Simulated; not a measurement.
```xyz
32
Lattice="5.7279 5.7279 5.7279 -5.7279 5.7279 -5.7279 -5.7279 -5.7279 5.7279" Properties=species:S:1:pos:R:3 pbc="T T T"
Ti   -5.7279    2.8640    2.8640
Al   -5.7044   -0.0088    5.7367
Al   -2.8552    2.8404    5.7367
Al    0.0000    2.8640    2.8640
Al    2.8552    5.7367    2.8875
Al   -5.7279   -2.8640    2.8640
Al   -5.7044    5.7367   -0.0088
Al    2.8552    2.8875    5.7367
Al   -0.0235    0.0088    0.0088
Al   -8.6006    2.8404   -0.0088
Al   -2.8552    5.7367    2.8404
Al   -5.7279    2.8640   -2.8640
Al   -8.6006   -0.0088    2.8404
Al   -0.0235    5.7191    5.7191
Al   -2.8552    2.8875   -0.0088
Al   -2.8552   -0.0088    2.8875
As    4.2611    4.3308    4.3308
As   -1.4208    7.1711    1.4246
As    1.4208   10.0126    1.4246
As   -1.4393    4.2847    4.2847
As   -4.3072    1.4432   -1.4246
As   -7.1487   -1.4246    4.2847
As   -1.4208    1.4246    7.1711
As   -4.3072   -1.4246    1.4432
As   -1.4393    1.4432    1.4432
As    1.4393    4.2847    1.4432
As    1.4208    1.4246   10.0126
As   -7.1487    4.2847   -1.4246
As    1.4393    1.4432    4.2847
As   -7.1948    1.3971    1.3971
As   -4.2611    4.3308    1.3971
As   -4.2611    1.3971    4.3308
```

Spin-polarised.

These are results of DFT PBE, scalar-relativistic, plane waves, PAW, not measurements.

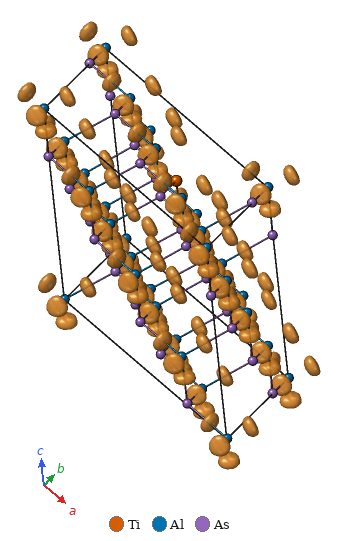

TiAl$_{15}$As$_{16}$ (cell charge −1, with a compensating background) (cell with a defect). Isosurface of the ELF at 0.85 (orange), seen slightly off an axis. Only the valence region is drawn (cores and ρ < 0.01 e/Å³ removed). Sticks mark near contacts.

Core electrons are frozen (PAW), and the valence fields are smoothed inside the atomic spheres.

> Identify the bonds, lone pairs and shells in this picture.

The ELF exceeds this value in 60 regions between bonded Al–As atoms (shared pairs), counted in one cell of 32 atoms. Any copies at cell faces, edges or corners count once.

Values along some short contacts:
Al–As (2.46 Å): the ELF peaks at about 0.90 between the atoms (a shared electron pair). Ti–As (2.54 Å): the ELF peaks at about 0.80 between the atoms.

Cost: a run of the PBE relaxation behind this (32 atoms in its input) took 53 s (wall time) on 4 threads of Arm Neoverse V2, with a peak memory of 2.7 GiB. The command was `dft run input.yaml --threads 4 --pin off --max-ram 6144MiB --backend cpu --events-out ev --progress --plain --runs-dir out`. The host was shared, and the program was a development build.
